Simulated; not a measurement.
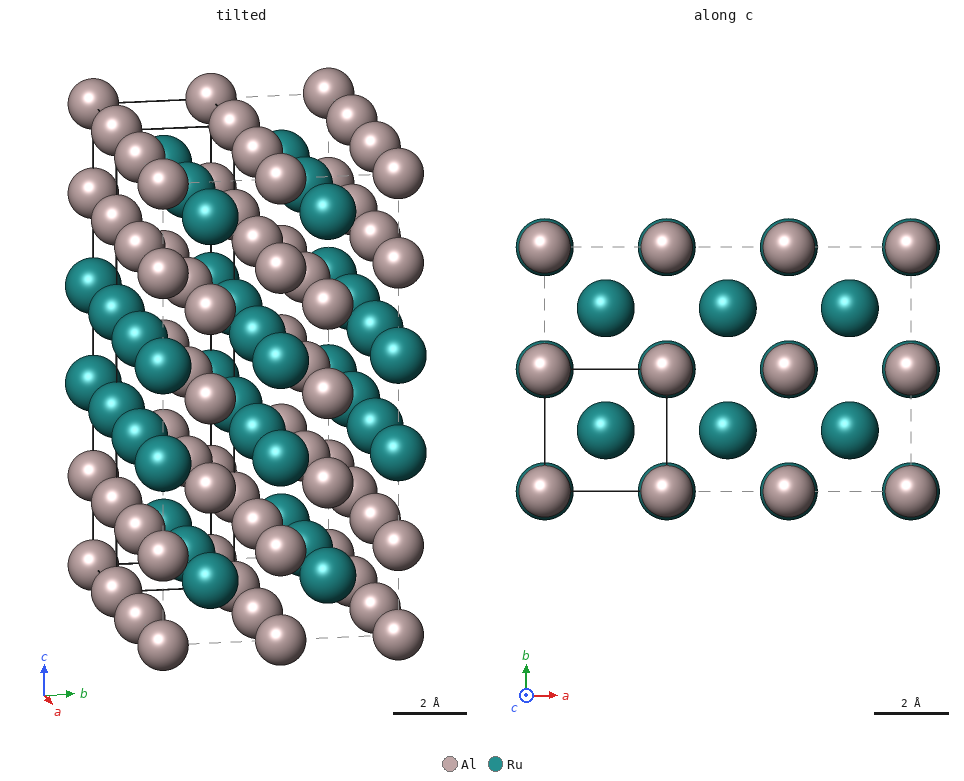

This spheres-only model is shown slightly off an axis and along the c axis. A 3×2×1 array of cells is drawn; the conventional unit cell has the solid edges.

Al3Ru2, space group I4/mmm (No. 139), a = 3.32 Å, b = 3.32 Å, c = 13.11 Å, α = 90.00°, β = 90.00°, γ = 90.00°.

Electronic-structure method: DFT PBEsol, scalar-relativistic, plane waves, PAW. Parameters: a cutoff energy of 420 eV, k-points about 0.12 Å⁻¹ apart, Gaussian smearing of 0.15 eV, no spin polarisation.

### What does the calculation say: metal or gapped?

No gap: in this calculation bands cross the Fermi level.

### How far is the cell from zero pressure?

The computed pressure is -8.5 GPa (stretched: it would shrink). The stress isn't hydrostatic: its largest component is 21.0 GPa in size.

The cell started as a structure listed in the Materials Project. The cell was then strained or its atoms displaced on purpose. A calculation with the program used it as input.

At this level of theory the run's own cell isn't at rest (stretched, at -9 GPa and forces up to 1.0 eV/Å), so its distances can differ from those at equilibrium, the more so the softer the solid.

Time and hardware: a run of the PBEsol single point behind this (5 atoms in its input) took 36 s on 2 threads of Arm Neoverse V2, with a peak memory of 1.2 GiB. Launch command: `dft run input.yaml --threads 2 --pin off --max-ram 5120MiB --backend cpu --events-out ev --progress --plain --runs-dir out`. The host was shared, and the program was a development build.
